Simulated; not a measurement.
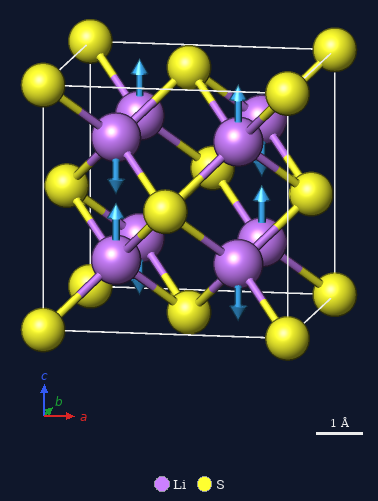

Normal modes of crystalline Li₂S relaxed at 7 GPa, space group Fm-3m (No. 225), at the zone centre. The optical levels lie at 401 (×3), 439 (×3) cm⁻¹. One mode is drawn. Displacements are drawn as blue arrows; their common scale and sign are arbitrary. The picture is a ball-and-stick view of the conventional cell (4 times the calculation's cell), seen slightly off an axis. Lengths and directions refer to the drawn axes.

Theory: DFT PBE, scalar-relativistic, plane waves, PAW. Settings: plane-wave cutoff 420 eV; k-point mesh 8 × 8 × 8; occupations fixed; target pressure 7 GPa; no spin polarisation.

Frequencies are those without the non-analytic (LO–TO) term.

Q: Which of these frequencies is the drawn mode's?

A: The level at 439 cm⁻¹. This is the T₂g mode (triply degenerate; one member of the set is drawn), the highest optical level, Raman-active by symmetry. The S atoms stay at rest; atoms of one kind move against one another, with no net shift of their sublattice.

The PBE phonon run behind this needed 56 s of wall time on one thread (processor not recorded). Launch command: `dft run input.yaml --threads 1 --pin off --max-ram 1228MiB --backend cpu --events-out ev --progress --plain --runs-dir out`. The program was a development build.
